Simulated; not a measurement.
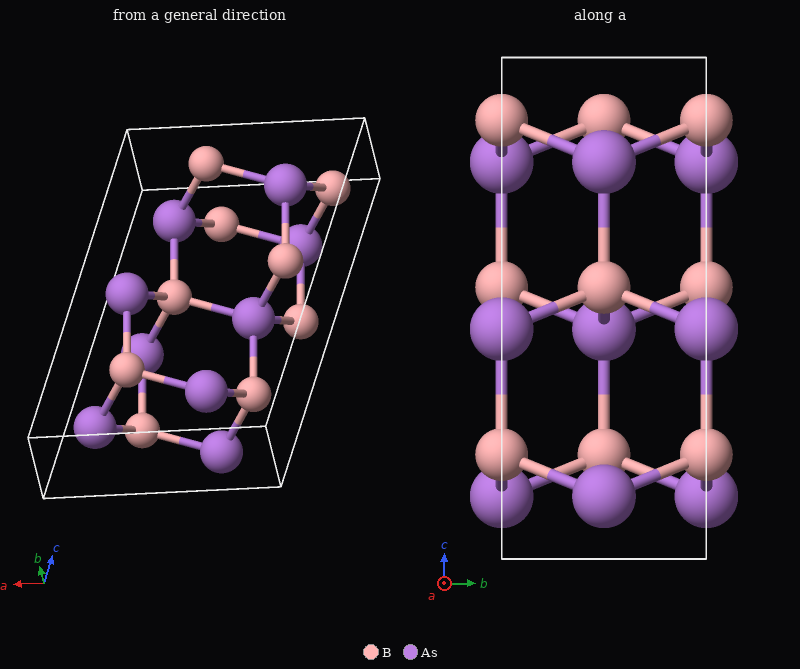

The figure gives a ball-and-stick picture of the atoms, viewed from a general direction and along the a axis. The wireframe shows the conventional unit cell.

Bonding distances used: As–B up to 2.35 Å (cut-off distances).

Q: Formula?

A: BAs. The cell holds 6 B, 6 As, counting shared atoms by their share.

Q: Which of the Bravais lattices applies?

A: Base-centred monoclinic.

Q: Space group?

A: Cm (No. 8).

Q: How do the bonded atoms link up through the crystal?

A: The bonds build BAs layers parallel to (001).

Its origin is a structure as deposited in the Crystallography Open Database. The cell was then strained or its atoms displaced on purpose. It went into a calculation with the program.

At this level of theory the run's own cell isn't at rest (force components up to 1.1 eV/Å), so its distances can differ from those at equilibrium, the more so the softer the solid.

Cost: the PBE single point behind this (6 atoms in its input) took 14 s of wall time on 2 threads of Intel Xeon Platinum 8375C (Ice Lake), with a peak memory of 0.52 GiB. The host was shared, so the time is rough. The program was a development build.
